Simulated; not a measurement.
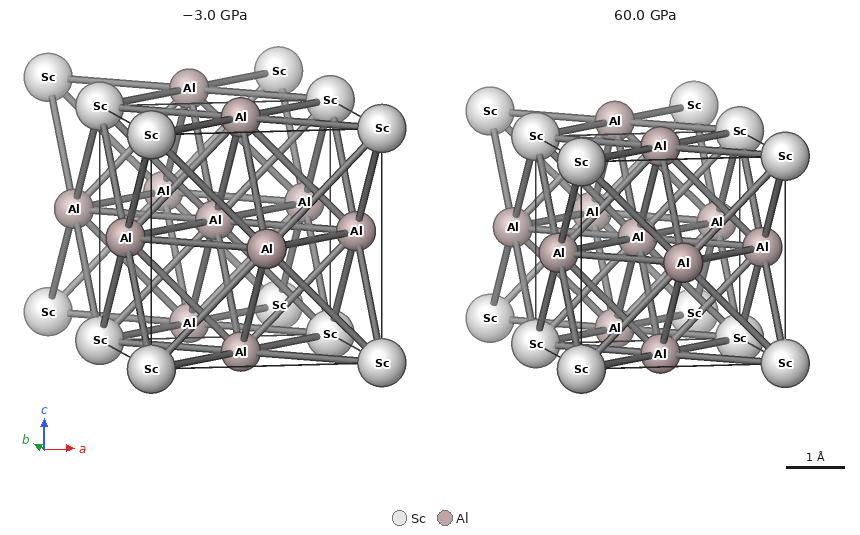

A crystal of ScAl₃ (set up in Pm-3m), relaxed (cell and atoms) at several target pressures. The picture shows the first and the last member. Style: ball-and-stick. Shown: the cell of the calculation, repeated 1 × 2 × 1 with one cell outlined, slightly off an axis.

Computed with an electronic-structure code: DFT r2SCAN, scalar-relativistic, plane waves, PAW. (plane-wave cutoff 500 eV; k-point mesh 10 × 10 × 10 at −3.0 to 8.0, 12 × 12 × 12 at 15.0 to 60.0 GPa; occupations gaussian; smearing width 0.1 eV; no spin polarisation; cell and atoms relaxed; force threshold 0.008 eV/Å)

```
pressure (GPa)  volume (Å³/atom)  a (Å)
          −3.0            17.643  4.132
           0.0            17.049  4.086
           3.0            16.544  4.045
           8.0            15.840  3.987
          15.0            15.058  3.920
          30.0                 ?      ?
          60.0            12.209  3.655
```

### One row is withheld. What does the calculation give there?

Murnaghan's form V = V₀(1 + B′P/B₀)^(−1/B′), with V₀ = 17.049 Å³ from the row at zero pressure, fits the other rows with B₀ = 95.7 GPa and B′ = 3.45 (largest miss 0.019 Å³). At 30.0 GPa it gives 17.049 × (1 + 3.45 × 30.0/95.7)^(−1/3.45) = 13.785 Å³ per atom. The calculation gives 13.812 Å³/atom (a = 3.809 Å). The estimate is 0.027 Å³/atom too low. From the first member to the last: Al–Sc 2.922 → 2.585 Å, Al–Al 2.922 → 2.585 Å.

The whole series:

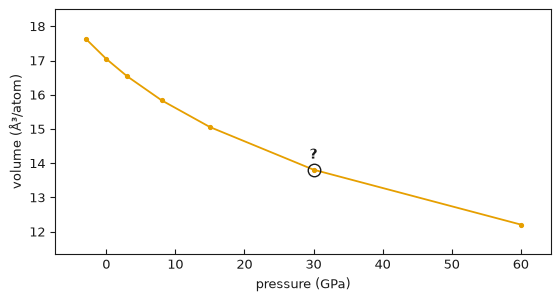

Cost: 7 of the runs behind this (inputs of 4 atoms) took 26 to 40 s of wall time each (median 32 s), on one thread of Intel Xeon Platinum 8259CL (Skylake/Cascade Lake) or Intel Xeon Platinum 8375C (Ice Lake). For example: r2SCAN cell relaxation, 26 s. Launch command: `dft run input.yaml --threads 1 --pin off --max-ram 2560MiB --backend cpu --events-out ev --progress --plain --runs-dir out`. The hosts were shared, and the program was a development build.
